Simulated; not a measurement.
## C8N: geometry relaxation (part 2 of 4)

The same run, continued: C8N (slab, 9 atoms in the cell); DFT PBEsol, scalar-relativistic, plane waves, PAW, spin-polarised; cutoff 420 eV, 12×12×1 k-mesh, Gaussian smearing of 0.05 eV, collinear spins. The structure derives from an entry of the Crystallography Open Database. The input holds or restrains some coordinates. It belongs to a series of runs on one base structure; here: N over the place (0/4, 0/4) of the surface cell, its height relaxed.

Geometry of the input (Å; fractional positions):
```
2.4988  0.0000  0.0000
-1.2494  2.1640  0.0000
0.0000  0.0000  25.7639
C  0.3333  0.6667  0.3299
C  0.6667  0.3333  0.3502
C  0.6667  0.3333  0.4107
C  0.3333  0.6667  0.4310
C  0.3333  0.6667  0.5398
C  0.6667  0.3333  0.5404
C  0.6667  0.3333  0.6885
C  0.3333  0.6667  0.6885
N  0.3333  0.6667  0.7460
```

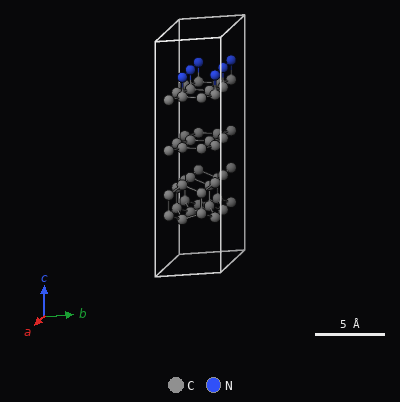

The geometry at step 1 of the log (ball-and-stick view of the 3 × 2 repeat of the cell, with the vacuum cut short, seen slightly off an axis).

**The program's output, continued**
```
SCF iter   1: F=—  HF=-2343.952632 eV  |F-HF|=—  |Δ(HF+E_count)|=         —  Δρ=5.63e-2 (↑5.63e-2 ↓5.12e-2)  dr2=2.57e1  dr2_m=1.51e0  M=1.081 μB ∫|m|=1.465 μB  β_m=0.30  ethr=3.10e-3  p=-0.000 e·Å  D=-1.16e-7 V/Å  ΔV_dip=0.00 eV  dr2_dipole=1.13e1  V_vac-E_F(+/−)=8.02/8.02 eV  ⟨swp⟩=8.4  Hψ=6370  notcnv=0  defer=20
efield: sawtooth ramp at fractional position 0.0180 (placed from the atoms, in the widest stretch of the axis that holds none; the zero of the levels goes with the place), width 0.0400; the density the first Hamiltonian is built on has a dipole p = -0.000 e·Å; the dipole correction subtracts the counter field D = -1.16e-7 V/Å, which shifts the + side's vacuum level by +0.00 eV against the − side's; the planar-averaged density in the ramp window peaks in size at 2.1e-7 e/Å³
preconditioner: auto → LDOS  [metal: Δε(μ)=0.039 eV  Ē_g=15.485 eV  σ=0.050 eV  W_gap=0.39  n_scr=16 (ndim 8)  ℏωp=19.1 eV  f_vac=0.460  D(μ)=2.34/eV (n_scr^D=14)]
spin=Collinear: LDOS preconditioning applied to the charge; magnetization (m = ρ↑ − ρ↓) channel mixes plain (no charge-response kernel on spin).
SCF iter   2: F=—  HF=-2342.666160 eV  |F-HF|=—  |Δ(HF+E_count)|=    1.29e0  Δρ=4.12e-2 (↑4.12e-2 ↓3.49e-2)  dr2=1.39e1  dr2_m=9.11e-1  M=1.008 μB ∫|m|=1.338 μB  β_m=0.30  ethr=3.10e-3  p=-0.005 e·Å  D=-6.28e-3 V/Å  ΔV_dip=0.16 eV  dr2_dipole=6.86e0  V_vac-E_F(+/−)=7.58/7.42 eV  ⟨swp⟩=2.3  Hψ=2214  notcnv=0  defer=214  κ⁻¹=1.0e0(r=1)
SCF iter   3: F=—  HF=-2342.073471 eV  |F-HF|=—  |Δ(HF+E_count)|=   5.93e-1  Δρ=2.48e-2 (↑2.48e-2 ↓2.16e-2)  dr2=1.04e0  dr2_m=5.51e-1  M=0.923 μB ∫|m|=1.226 μB  β_m=0.30  ethr=3.10e-3  p=-0.013 e·Å  D=-1.62e-2 V/Å  ΔV_dip=0.42 eV  dr2_dipole=1.36e-1  V_vac-E_F(+/−)=6.35/5.93 eV  ⟨swp⟩=3.6  Hψ=2548  notcnv=0  defer=219  κ⁻¹=6.3e-3(r=2)
SCF iter   4: F=—  HF=-2342.101208 eV  |F-HF|=—  |Δ(HF+E_count)|=   2.77e-2  Δρ=1.90e-2 (↑1.90e-2 ↓1.59e-2)  dr2=5.76e-1  dr2_m=3.61e-1  M=0.841 μB ∫|m|=1.111 μB  β_m=0.30  ethr=2.80e-3  p=-0.010 e·Å  D=-1.30e-2 V/Å  ΔV_dip=0.34 eV  dr2_dipole=3.57e-1  V_vac-E_F(+/−)=6.56/6.22 eV  ⟨swp⟩=2.8  Hψ=2136  notcnv=0  defer=207  κ⁻¹=5.1e-3(r=3)
SCF iter   5: F=—  HF=-2342.221342 eV  |F-HF|=—  |Δ(HF+E_count)|=   1.20e-1  Δρ=1.50e-2 (↑1.50e-2 ↓1.24e-2)  dr2=4.59e-1  dr2_m=2.26e-1  M=0.800 μB ∫|m|=1.036 μB  β_m=0.30  ethr=1.56e-3  p=-0.012 e·Å  D=-1.56e-2 V/Å  ΔV_dip=0.40 eV  dr2_dipole=2.96e-1  V_vac-E_F(+/−)=6.44/6.04 eV  ⟨swp⟩=1.1  Hψ=900  notcnv=0  defer=207  κ⁻¹=2.7e-4(r=4)
SCF iter   6: F=—  HF=-2342.300069 eV  |F-HF|=—  |Δ(HF+E_count)|=   7.87e-2  Δρ=1.58e-2 (↑1.58e-2 ↓1.21e-2)  dr2=3.30e-1  dr2_m=2.36e-1  M=0.608 μB ∫|m|=0.869 μB  β_m=0.30  ethr=1.24e-3  p=-0.013 e·Å  D=-1.63e-2 V/Å  ΔV_dip=0.42 eV  dr2_dipole=2.08e-1  V_vac-E_F(+/−)=6.44/6.02 eV  ⟨swp⟩=1.1  Hψ=1156  notcnv=0  defer=206  κ⁻¹=1.0e-4(r=5)
SCF iter   7: F=—  HF=-2342.374323 eV  |F-HF|=—  |Δ(HF+E_count)|=   7.43e-2  Δρ=1.29e-2 (↑1.29e-2 ↓9.84e-3)  dr2=3.48e-1  dr2_m=1.57e-1  M=0.566 μB ∫|m|=0.801 μB  β_m=0.30  ethr=8.91e-4  p=-0.014 e·Å  D=-1.86e-2 V/Å  ΔV_dip=0.48 eV  dr2_dipole=2.21e-1  V_vac-E_F(+/−)=6.43/5.95 eV  ⟨swp⟩=1.6  Hψ=962  notcnv=0  defer=206  κ⁻¹=5.6e-6(r=6)
SCF iter   8: F=—  HF=-2342.429127 eV  |F-HF|=—  |Δ(HF+E_count)|=   5.48e-2  Δρ=9.29e-3 (↑7.51e-3 ↓9.29e-3)  dr2=2.87e-1  dr2_m=7.94e-2  M=0.563 μB ∫|m|=0.775 μB  β_m=0.30  ethr=8.91e-4  p=-0.026 e·Å  D=-3.40e-2 V/Å  ΔV_dip=0.88 eV  dr2_dipole=1.46e-1  V_vac-E_F(+/−)=6.63/5.75 eV  ⟨swp⟩=2.1  Hψ=1415  notcnv=0  defer=210  κ⁻¹=1.4e-6(r=7)
SCF iter   9: F=—  HF=-2342.459442 eV  |F-HF|=—  |Δ(HF+E_count)|=   3.03e-2  Δρ=7.99e-3 (↑5.68e-3 ↓7.99e-3)  dr2=3.90e-1  dr2_m=4.82e-2  M=0.549 μB ∫|m|=0.741 μB  β_m=0.99  ethr=7.76e-4  p=-0.032 e·Å  D=-4.16e-2 V/Å  ΔV_dip=1.07 eV  dr2_dipole=2.18e-1  V_vac-E_F(+/−)=6.73/5.66 eV  ⟨swp⟩=1.7  Hψ=1163  notcnv=0  defer=207
Mixer restart at iter 9: flushing history
spin-set hold released at iteration 9 (site moments contracting): the magnetisation degrees of freedom join the quasi-Newton model from the next iteration; the mixer history was flushed
SCF iter  10: F=—  HF=-2342.475503 eV  |F-HF|=—  |Δ(HF+E_count)|=   1.61e-2  Δρ=3.29e-3 (↑3.29e-3 ↓3.19e-3)  dr2=1.74e-1  dr2_m=1.12e-2  M=0.466 μB ∫|m|=0.653 μB  β_m=0.42  ethr=7.76e-4  p=-0.029 e·Å  D=-3.72e-2 V/Å  ΔV_dip=0.96 eV  dr2_dipole=1.27e-1  V_vac-E_F(+/−)=6.65/5.69 eV  ⟨swp⟩=2.1  Hψ=1191  notcnv=0  defer=206
density mixer auto → msr1: a metal under ldos (density of states about μ 0.94 of a free-electron gas's, 16 screened modes)
SCF iter  11: F=—  HF=-2342.494470 eV  |F-HF|=—  |Δ(HF+E_count)|=   1.90e-2  Δρ=2.39e-3 (↑1.99e-3 ↓2.39e-3)  dr2=2.74e-3  dr2_m=5.85e-3  M=0.347 μB ∫|m|=0.569 μB  β_m=0.54  ethr=4.71e-4  p=-0.021 e·Å  D=-2.76e-2 V/Å  ΔV_dip=0.71 eV  dr2_dipole=7.99e-4  V_vac-E_F(+/−)=6.46/5.75 eV  ⟨swp⟩=2.1  Hψ=1530  notcnv=0  defer=215
SCF iter  12: F=—  HF=-2342.507255 eV  |F-HF|=—  |Δ(HF+E_count)|=   1.28e-2  Δρ=3.79e-3 (↑3.79e-3 ↓3.04e-3)  dr2=3.36e-3  dr2_m=1.47e-2  M=0.254 μB ∫|m|=0.565 μB  β_m=0.46  ethr=7.40e-6  p=-0.021 e·Å  D=-2.70e-2 V/Å  ΔV_dip=0.70 eV  dr2_dipole=8.88e-4  V_vac-E_F(+/−)=6.46/5.76 eV  ⟨swp⟩=2.6  Hψ=1852  notcnv=0  defer=219
SCF iter  13: F=-2342.553682 eV  HF=-2342.557125 eV  |F-HF|=3.44e-3  |Δ(HF+E_count)|=   4.99e-2  Δρ=4.36e-3 (↑4.36e-3 ↓3.81e-3)  dr2=1.93e-2  dr2_m=1.99e-2  M=0.099 μB ∫|m|=0.686 μB  β_m=0.74  ethr=7.40e-6  p=-0.018 e·Å  D=-2.32e-2 V/Å  ΔV_dip=0.60 eV  dr2_dipole=5.03e-3  V_vac-E_F(+/−)=6.37/5.77 eV  ⟨swp⟩=3.0  Hψ=2252  notcnv=0  defer=219
SCF iter  14: F=-2342.567633 eV  HF=-2342.571781 eV  |F-HF|=4.15e-3  |Δ(HF+E_count)|=   1.47e-2  Δρ=4.62e-3 (↑4.26e-3 ↓4.62e-3)  dr2=1.78e-2  dr2_m=2.47e-2  M=0.195 μB ∫|m|=0.947 μB  β_m=0.60  ethr=7.40e-6  p=-0.021 e·Å  D=-2.67e-2 V/Å  ΔV_dip=0.69 eV  dr2_dipole=1.14e-2  V_vac-E_F(+/−)=6.39/5.70 eV  ⟨swp⟩=2.7  Hψ=2150  notcnv=0  defer=220
SCF iter  15: F=-2342.621842 eV  HF=-2342.654684 eV  |F-HF|=3.28e-2  |Δ(HF+E_count)|=   8.29e-2  Δρ=3.28e-3 (↑3.23e-3 ↓3.28e-3)  dr2=2.58e-2  dr2_m=1.30e-2  M=0.115 μB ∫|m|=1.270 μB  β_m=0.66  ethr=7.40e-6  p=-0.023 e·Å  D=-3.02e-2 V/Å  ΔV_dip=0.78 eV  dr2_dipole=2.01e-2  V_vac-E_F(+/−)=6.39/5.61 eV  ⟨swp⟩=3.4  Hψ=2419  notcnv=0  defer=218
SCF iter  16: F=-2342.040303 eV  HF=-2342.670319 eV  |F-HF|=6.30e-1  |Δ(HF+E_count)|=   1.56e-2  Δρ=9.28e-3 (↑9.28e-3 ↓3.87e-3)  dr2=6.97e-1  dr2_m=4.26e-2  M=0.016 μB ∫|m|=1.618 μB  β_m=0.93  ethr=7.40e-6  p=-0.057 e·Å  D=-7.41e-2 V/Å  ΔV_dip=1.91 eV  dr2_dipole=1.45e-2  V_vac-E_F(+/−)=6.47/4.56 eV  ⟨swp⟩=4.9  Hψ=3505  notcnv=0  defer=216  recentre
SCF iter  17: F=-2342.409384 eV  HF=-2342.687244 eV  |F-HF|=2.78e-1  |Δ(HF+E_count)|=   1.69e-2  Δρ=2.11e-3 (↑2.00e-3 ↓2.11e-3)  dr2=2.12e-1  dr2_m=6.20e-4  M=-0.072 μB ∫|m|=1.285 μB  β_m=0.93  ethr=7.40e-6  p=-0.042 e·Å  D=-5.43e-2 V/Å  ΔV_dip=1.40 eV  dr2_dipole=7.24e-2  V_vac-E_F(+/−)=6.49/5.09 eV  ⟨swp⟩=4.3  Hψ=3213  notcnv=0  defer=192  recentre
SCF iter  18: F=-2342.656137 eV  HF=-2342.676520 eV  |F-HF|=2.04e-2  |Δ(HF+E_count)|=   1.07e-2  Δρ=1.91e-3 (↑1.91e-3 ↓1.47e-3)  dr2=2.09e-2  dr2_m=3.17e-3  M=-0.006 μB ∫|m|=1.458 μB  β_m=0.97  ethr=7.40e-6  p=-0.036 e·Å  D=-4.73e-2 V/Å  ΔV_dip=1.22 eV  dr2_dipole=3.82e-3  V_vac-E_F(+/−)=6.45/5.23 eV  ⟨swp⟩=3.2  Hψ=2549  notcnv=0  defer=188
SCF iter  19: F=-2342.660236 eV  HF=-2342.675351 eV  |F-HF|=1.51e-2  |Δ(HF+E_count)|=   1.17e-3  Δρ=2.25e-3 (↑1.43e-3 ↓2.25e-3)  dr2=1.99e-2  dr2_m=3.65e-3  M=0.031 μB ∫|m|=1.274 μB  β_m=0.64  ethr=7.40e-6  p=-0.035 e·Å  D=-4.49e-2 V/Å  ΔV_dip=1.16 eV  dr2_dipole=8.78e-5  V_vac-E_F(+/−)=6.44/5.28 eV  ⟨swp⟩=3.2  Hψ=2509  notcnv=0  defer=206
SCF iter  20: F=-2342.672035 eV  HF=-2342.681046 eV  |F-HF|=9.01e-3  |Δ(HF+E_count)|=   5.69e-3  Δρ=6.56e-4 (↑5.16e-4 ↓6.56e-4)  dr2=5.96e-3  dr2_m=3.29e-4  M=-0.005 μB ∫|m|=1.336 μB  β_m=0.56  ethr=7.40e-6  p=-0.035 e·Å  D=-4.52e-2 V/Å  ΔV_dip=1.16 eV  dr2_dipole=3.56e-3  V_vac-E_F(+/−)=6.44/5.28 eV  ⟨swp⟩=2.8  Hψ=2008  notcnv=0  defer=211
SCF iter  21: F=-2342.678016 eV  HF=-2342.677327 eV  |F-HF|=6.89e-4  |Δ(HF+E_count)|=   3.72e-3  Δρ=1.33e-3 (↑1.33e-3 ↓1.13e-3)  dr2=1.08e-3  dr2_m=1.86e-3  M=-0.043 μB ∫|m|=1.461 μB  β_m=0.44  ethr=7.40e-6  p=-0.039 e·Å  D=-5.04e-2 V/Å  ΔV_dip=1.30 eV  dr2_dipole=3.30e-4  V_vac-E_F(+/−)=6.45/5.15 eV  ⟨swp⟩=2.9  Hψ=1851  notcnv=0  defer=212
SCF iter  22: F=-2342.678978 eV  HF=-2342.680905 eV  |F-HF|=1.93e-3  |Δ(HF+E_count)|=   3.58e-3  Δρ=4.43e-4 (↑4.15e-4 ↓4.43e-4)  dr2=1.35e-3  dr2_m=2.16e-4  M=-0.010 μB ∫|m|=1.328 μB  β_m=0.72  ethr=2.92e-6  p=-0.036 e·Å  D=-4.73e-2 V/Å  ΔV_dip=1.22 eV  dr2_dipole=8.66e-4  V_vac-E_F(+/−)=6.44/5.23 eV  ⟨swp⟩=3.0  Hψ=2336  notcnv=0  defer=204
SCF iter  23: F=-2342.680298 eV  HF=-2342.681276 eV  |F-HF|=9.78e-4  |Δ(HF+E_count)|=   3.71e-4  Δρ=2.12e-4 (↑1.53e-4 ↓2.12e-4)  dr2=7.30e-4  dr2_m=2.43e-5  M=-0.013 μB ∫|m|=1.350 μB  β_m=0.76  ethr=2.92e-6  p=-0.037 e·Å  D=-4.85e-2 V/Å  ΔV_dip=1.25 eV  dr2_dipole=3.05e-4  V_vac-E_F(+/−)=6.45/5.19 eV  ⟨swp⟩=2.1  Hψ=1484  notcnv=0  defer=204
SCF iter  24: F=-2342.680692 eV  HF=-2342.681278 eV  |F-HF|=5.85e-4  |Δ(HF+E_count)|=   2.01e-6  Δρ=1.24e-4 (↑1.22e-4 ↓1.24e-4)  dr2=4.01e-4  dr2_m=1.13e-5  M=-0.009 μB ∫|m|=1.347 μB  β_m=0.76  ethr=1.97e-6  p=-0.038 e·Å  D=-4.90e-2 V/Å  ΔV_dip=1.26 eV  dr2_dipole=2.03e-4  V_vac-E_F(+/−)=6.45/5.18 eV  ⟨swp⟩=2.0  Hψ=1178  notcnv=0  defer=200
SCF iter  25: F=-2342.681256 eV  HF=-2342.681260 eV  |F-HF|=3.68e-6  |Δ(HF+E_count)|=   1.83e-5  Δρ=5.68e-5 (↑5.68e-5 ↓4.53e-5)  dr2=5.71e-6  dr2_m=2.83e-6  M=-0.010 μB ∫|m|=1.349 μB  β_m=0.88  ethr=2.70e-8  p=-0.038 e·Å  D=-4.99e-2 V/Å  ΔV_dip=1.28 eV  dr2_dipole=1.53e-6  V_vac-E_F(+/−)=6.45/5.16 eV  ⟨swp⟩=24.5  Hψ=13399  notcnv=0
SCF iter  26: F=-2342.681261 eV  HF=-2342.681264 eV  |F-HF|=3.06e-6  |Δ(HF+E_count)|=   3.96e-6  Δρ=2.42e-5 (↑2.11e-5 ↓2.42e-5)  dr2=3.79e-6  dr2_m=3.51e-7  M=-0.008 μB ∫|m|=1.348 μB  β_m=0.77  ethr=1.54e-8  p=-0.038 e·Å  D=-4.99e-2 V/Å  ΔV_dip=1.29 eV  dr2_dipole=1.05e-7  V_vac-E_F(+/−)=6.45/5.16 eV  ⟨swp⟩=16.7  Hψ=10036  notcnv=0
SCF iter  27: F=-2342.681262 eV  HF=-2342.681264 eV  |F-HF|=1.77e-6  |Δ(HF+E_count)|=   1.40e-8  Δρ=1.66e-5 (↑1.66e-5 ↓1.15e-5)  dr2=1.67e-6  dr2_m=1.15e-7  M=-0.008 μB ∫|m|=1.349 μB  ethr=1.03e-8  p=-0.038 e·Å  D=-4.99e-2 V/Å  ΔV_dip=1.29 eV  dr2_dipole=3.81e-7  V_vac-E_F(+/−)=6.45/5.16 eV  ⟨swp⟩=14.6  Hψ=9304  notcnv=0
at 2 of the mixer's solves, the last at iteration 14, it left a direction of its history that read negative out of its fit and stepped the other way along it
SCF 1 converged in 27 iterations: F = -2342.681262 eV  dr2 = 1.67e-6
  greatest PAW one-centre occupation: 0.865 electrons in one spin orbital (limit 2), on the N atom at site 8 (counted from 0), in its partial waves of l = 0
relax step   1: F+E_penalty+E_count = -2342.68126185 eV  Δ(F+E_penalty+E_count) = +0.000e0 eV  max|allowed force component| = 1.398e0 eV/Å  Δτ_max = 0.0000 Å  (27 SCF iters, dr2 threshold 1.00e-5 eV, accepted)
Initial density: handed on by an earlier stage of this run
Starting moments: Σ|m| = 3 μB on 1 of 9 sites; this step starts from the density that it was given
Initial wavefunctions: those handed on with the density
iter 1 solved again at ethr=3.54e-5 eV; its pass at ethr=3.10e-3 eV (dr2=1.31e-2 eV) is discarded
```

Time and hardware: the PBEsol relaxation behind this (9 atoms in its input) took 29 s (wall time) on 2 threads of AMD EPYC 9R45 (Zen 5), with a peak memory of 0.49 GiB. Command: `dft run input.yaml --threads 2 --pin off --max-ram 5120MiB --backend cpu --events-out ev --progress --plain --runs-dir out`. The host was shared, so the time is rough. The program was a development build.
